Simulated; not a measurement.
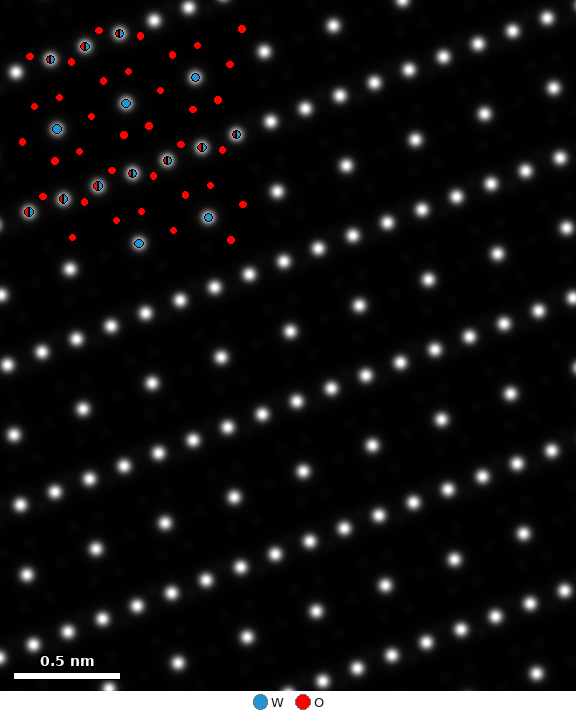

Z-contrast image of WO₃ (P6/mmm, No. 191) along [101]. Simulated incoherent Z contrast: every atom adds Z^1.7 spread by a probe of 0.50 Å full width; channelling and multiple scattering are left out. The probe carries 25 % of its weight in a tail 2.5 times as wide. Atomic positions: the geometry relaxed (final pressure about -3.1 GPa) with DFT, PAW plane waves, pbe.

Coloured dots in one corner mark the columns of the model.

### Interpret the image.

The columns repeat on a centred rectangular net of 3.48 × 12.79 Å (plane group c2mm). The brightest columns (by a small margin) hold 1 W + 1 O per repeat; in falling brightness follow 1 W (about 100 %). Brightness is counted from the darkest point of the image. The O columns make no clear peak of their own: they are too faint or too near a brighter column. The shortest distance between visible columns is 1.74 Å in projection (between W + O columns). Along the beam the structure repeats every 8.37 Å (by the cell; the image doesn't show it).

```tsv
column	atoms along the beam per repeat	peak brightness
W + O	1 W, 1 O	100 %
W	1 W	100 %
O	1 O	5 %
```

Timing: the run behind this (12 atoms in its input) took 62 s of wall time on 2 threads (processor not recorded). Launch command: `dft run input.yaml --threads 2 --pin off --max-ram 3584MiB --backend cpu --events-out ev --progress --plain --runs-dir out`. The program was a development build.
